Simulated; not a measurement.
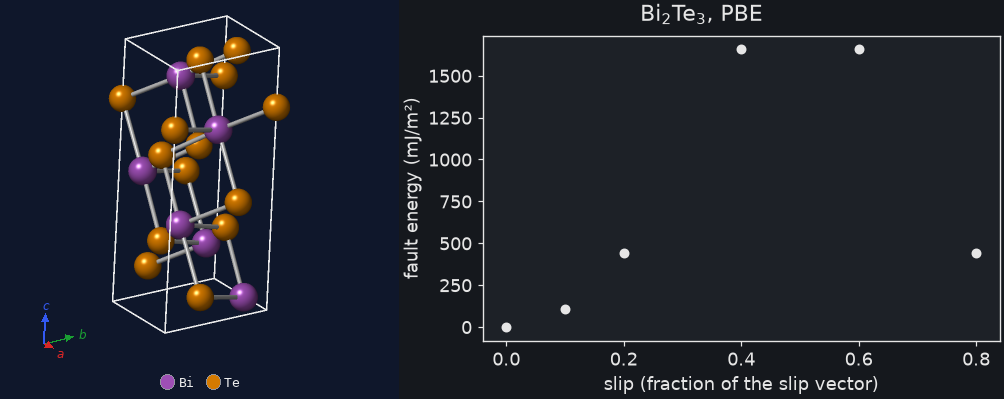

Plotted: fault energy against slip for Bi₂Te₃, space group R-3m (No. 166). The cell is drawn beside the plot.

Structure:
```yaml
crystal:
  lattice:
    - [0.00000, 2.56722, -10.72289]
    - [-4.44655, 0.00000, 0.00000]
    - [-2.22327, 11.55247, 0.00000]
  atoms:
    - { symbol: Bi, position: [0.80838, 0.86760, 0.03776] }
    - { symbol: Bi, position: [0.80838, 0.20093, 0.37109] }
    - { symbol: Bi, position: [0.80838, 0.53426, 0.70442] }
    - { symbol: Bi, position: [0.19162, 0.79907, 0.17481] }
    - { symbol: Bi, position: [0.19162, 0.13240, 0.50814] }
    - { symbol: Bi, position: [0.19162, 0.46574, 0.84148] }
    - { symbol: Te, position: [0.00000, 0.00000, 0.77295] }
    - { symbol: Te, position: [0.00000, 0.33333, 0.10628] }
    - { symbol: Te, position: [0.00000, 0.66667, 0.43962] }
    - { symbol: Te, position: [0.35190, 0.92799, 0.91697] }
    - { symbol: Te, position: [0.35190, 0.26132, 0.25031] }
    - { symbol: Te, position: [0.35190, 0.59466, 0.58364] }
    - { symbol: Te, position: [0.64810, 0.73868, 0.29559] }
    - { symbol: Te, position: [0.64810, 0.07201, 0.62893] }
    - { symbol: Te, position: [0.64810, 0.40534, 0.96226] }
```

Computed with an electronic-structure code: rigid slide of a crystal across a plane by tilting cell vector c, one fault a cell, unrelaxed, by plane-wave density functional theory with PAW datasets, free energies less that of the undisturbed cell; scalar-relativistic. Level: PBE, no spin polarisation.

- wave cutoff: 420 eV
- k mesh: 3×8×3
- occupations: Gaussian
- smearing width: 0.05 eV
- k shift: (0, 0, 0) (mesh steps)
- start: relaxed
- height of the cut: 0 (fraction of cell vector c)
- slip vector: (0, 1) (multiples of cell vectors a and b)

The points at slip 0.6 and 0.8 follow from computed ones by symmetry.

> How high is the barrier to slip, and is there a metastable fault?

The highest fault energy among the points, a lower bound to the barrier to rigid slip along this vector, is 1660 mJ/m² at slip 0.4; no local minimum, hence no metastable fault, shows among the points.

Limits of the calculation: odd k mesh can miss points on the zone edge.

The computed values:

| slip (fraction of the slip vector) | fault energy (mJ/m²) |
| --- | --- |
| 0.0 | 0.0 |
| 0.1 | 108.2 |
| 0.2 | 442.3 |
| 0.4 | 1656.9 |
| 0.6 | 1656.9 |
| 0.8 | 442.3 |

Run times: 4 of the runs behind this (PBE single point; inputs of 15 atoms) needed 33 to 60 s of wall time each, on 2 threads of AMD EPYC 9R45 (Zen 5). Launch command: `dft run input.yaml --threads 2 --pin off --max-ram 5120MiB --backend cpu --events-out ev --progress --plain --runs-dir out`. The hosts were shared with other jobs. The program was a development build.
